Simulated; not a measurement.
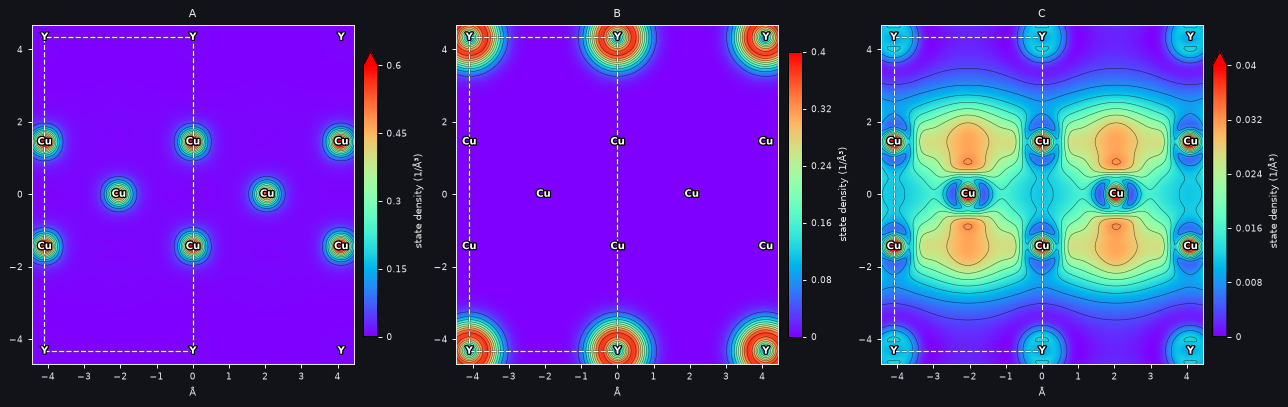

YCu5: densities of the states in three energy windows, on the (110) plane of the conventional cell.

Space group P6/mmm; the calculation finds a residual pressure of about −2 GPa at this fixed cell.

The calculation used an electronic-structure code, DFT r2SCAN, scalar-relativistic, plane waves, PAW.

In a PAW calculation such maps are meaningful between the atoms, not at the nuclei.

```
Y Cu
1.0
     5.00500    0.00000    0.00000
    -2.50250    4.33446    0.00000
     0.00000    0.00000    4.09700
Y Cu
1 5
Cartesian
  0.0000 0.0000 0.0000
  2.5025 0.0000 2.0485
  1.2512 2.1672 2.0485
  -1.2512 2.1672 2.0485
  0.0000 2.8897 0.0000
  2.5025 1.4448 0.0000
```

**Match the panels to the energy ranges (zero at the Fermi level): −23.83 to −23.66 eV, −8.8 to −5.9 eV and −5.9 to −2.9 eV.**

Panel A: −5.9 to −2.9 eV, the middle third of the occupied valence band, mainly Cu 3d (90 %).
Panel B: −23.83 to −23.66 eV, a separate group of bands (semicore or deep states), mainly Y 4p (over 95 %).
Panel C: −8.8 to −5.9 eV, the lower third of the occupied valence band, mainly Cu 4s (75 %) and Cu 3d (10 %).
The characters are Löwdin shares on a minimal set of atomic orbitals.

Cost of the run: 42 s on 2 threads of Intel(R) Xeon(R) Processor @ 2.50GHz (Skylake/Cascade Lake) (shared host), peak memory 0.78 GiB.
